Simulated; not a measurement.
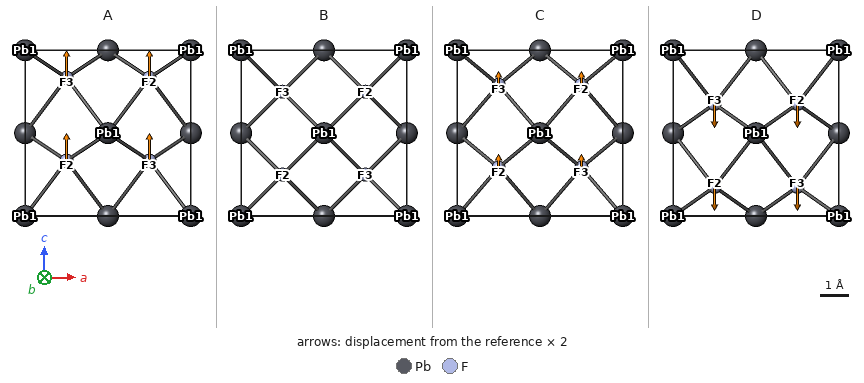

A crystal of PbF₂ (Fm-3m): the whole F sublattice is shifted rigidly, towards the nearest copy of atom 3 (F) at 2.970 Å, all else fixed. Style: ball-and-stick. Shown: the conventional cell (4 times the calculation's cell), along the b axis. Orange arrows: displacements from the reference. Lengths and directions refer to the drawn axes.

Method: DFT LDA, scalar-relativistic, plane waves, PAW. Set-up: plane-wave cutoff 420 eV; k-point mesh 8 × 8 × 8; occupations gaussian; smearing width 0.05 eV; no spin polarisation. Energies (free energies at the smearing named) are counted from the cell as listed in its source, which wasn't relaxed.

> Rank the frames from lowest to highest energy.

Lowest first: B (the displacement 0.00 Å, 0.0 meV/cell), C (the displacement −0.25 Å, 31.8 meV/cell), D (the displacement 0.4375 Å, 133.1 meV/cell), A (the displacement −0.50 Å, 191.9 meV/cell). Over the whole scan: of the computed points the lowest is at the displacement 0.00 Å, 0.0 meV/cell. At the ends of the scan the energy is 191.9 meV/cell (−0.50 Å) and 191.9 meV/cell (0.50 Å). A fit over the points gives a curvature at zero of about 0.86 eV/Å² per cell. The well is symmetric. At the highest point the shortest interatomic distance is 2.32 Å, against 2.57 Å in the reference. The distortion takes the space group from Fm-3m to I4mm.

Cost: 9 of the runs behind this (LDA single point; inputs of 3 atoms) needed 1.6 to 4.9 s of wall time each (median 4.7 s), on one thread (processor not recorded). The program was a development build.
